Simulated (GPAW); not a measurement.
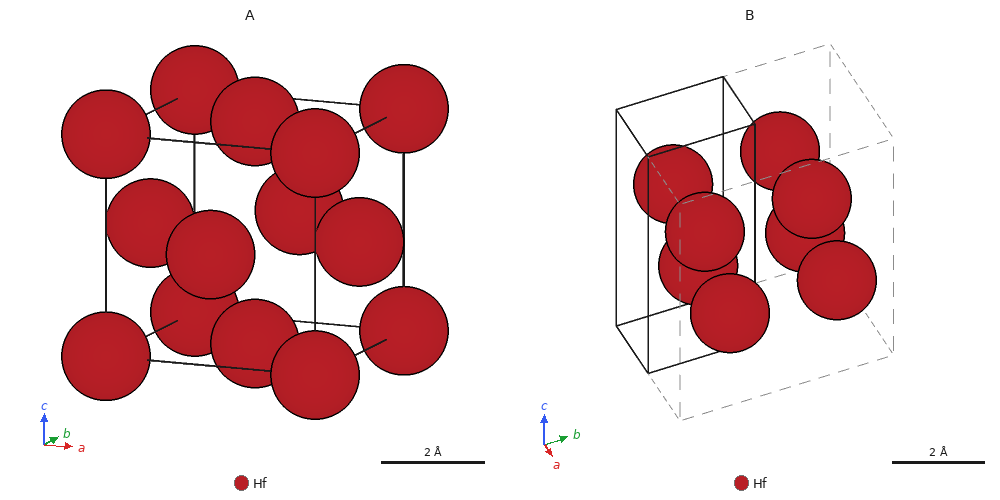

Two structures of Hf, each relaxed (cell and atoms) at zero pressure; conventional cells in solid outline, small ones repeated, each panel with its own scale. Alike in all runs: GPAW 26.7.0; functional PBEsol; potentials PAW data sets generated in the run's folder for this functional; cutoff 600 eV; occupations fermi-dirac, width 0.05 eV; no spin polarisation; no spin-orbit coupling.

> Name the structure in each panel.

A: face-centred cubic (Cu type), Fm-3m; B: hexagonal close-packed (Mg type), P6₃/mmc.

> Which of these is lowest in energy, and how far above it do the others lie?

B, then A (+70 meV/atom), static energies at zero smearing.

> Collect the results in a table.

| panel | space group | E − E(lowest) (meV/atom) | volume (Å³/atom) |
| --- | --- | --- | --- |
| B | P6₃/mmc | 0 | 21.7 |
| A | Fm-3m | 70 | 21.6 |

The starts are database entries or structure types tried for this composition, and the most stable form need not be among them.

Caveat: the grids may change between steps; spin-orbit coupling is left out, which matters for Hf, if less for volumes and forces than for levels.

Cost: of two timed runs behind this (PBEsol cell relaxation), the shorter needed 26 s of wall time and the longer 70 s, on one thread of Arm Neoverse V1 or Arm Neoverse V2. The hosts were shared, so the times are rough.
